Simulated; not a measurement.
The structure in question:

```cif
data_structure
_symmetry_space_group_name_H-M 'P 1'
_symmetry_Int_Tables_number 1
_cell_length_a 4.2155
_cell_length_b 4.2155
_cell_length_c 6.7303
_cell_angle_alpha 90.000
_cell_angle_beta 90.000
_cell_angle_gamma 120.000
_cell_volume 103.58
loop_
_atom_site_label
_atom_site_type_symbol
_atom_site_fract_x
_atom_site_fract_y
_atom_site_fract_z
_atom_site_occupancy
Ga1 Ga 0.33333 0.66667 0.99156 1
Ga2 Ga 0.66667 0.33333 0.49156 1
As1 As 0.33333 0.66667 0.38444 1
As2 As 0.66667 0.33333 0.88444 1
```

**What does this file describe?**

It has the composition GaAs. Space group P6_3mc (No. 186), lattice primitive hexagonal. Prototype: wurtzite. In the cell are 2 Ga, 2 As, which makes 2 formula units. Each Ga has four As in a tetrahedral arrangement at 2.54 to 2.64 Å. Each As atom has four Ga in a tetrahedral arrangement at 2.54 to 2.64 Å around it. The bonds build a three-dimensional framework.

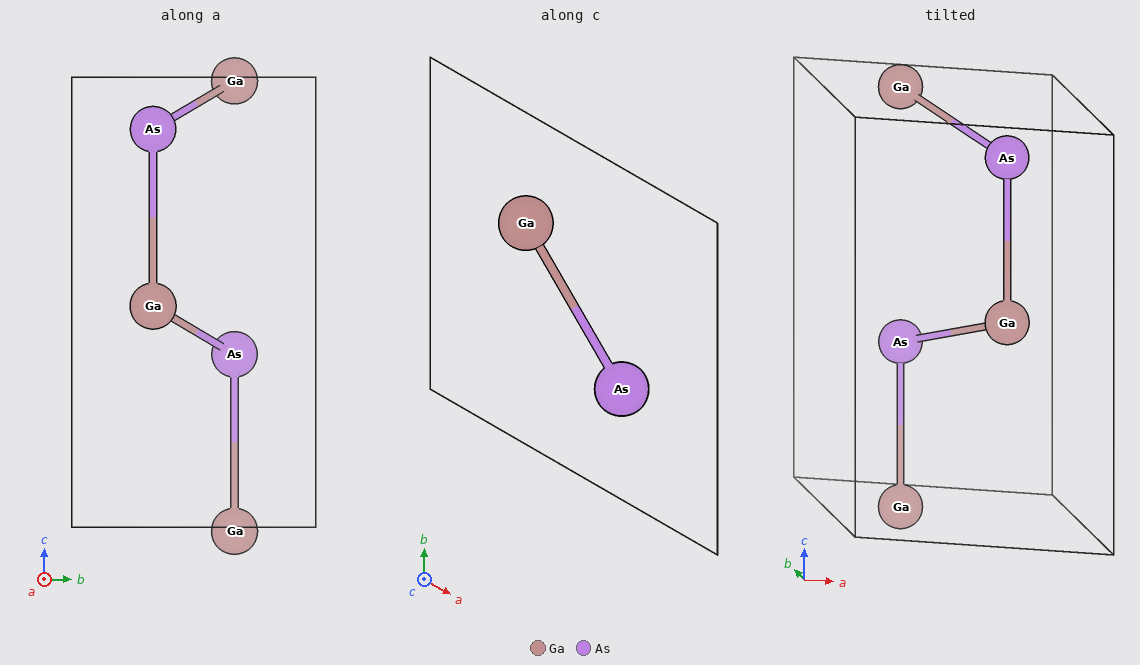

Ball-and-stick model, viewed along the a axis, along the c axis and slightly off an axis. One conventional unit cell is outlined, and atoms on its boundary appear in each equivalent place. Colours: gallium pink, arsenic purple.

It goes back to a structure listed in the Materials Project, with elements exchanged, so it need not be a known form of the compound. The cell was then strained or its atoms displaced on purpose. It went into a calculation with the program.

At this level of theory the cell isn't at rest (stretched, at -4 GPa and force components up to 0.6 eV/Å), so its distances can differ from those at equilibrium, the more so the softer the solid.

Run time: the PBE single point behind this (4 atoms in its input) took 31 s of wall time on one thread (processor not recorded). The command was `dft run input.yaml --threads 1 --pin off --max-ram 1331MiB --backend cpu --events-out ev --progress --plain --runs-dir out`. The program was a development build.
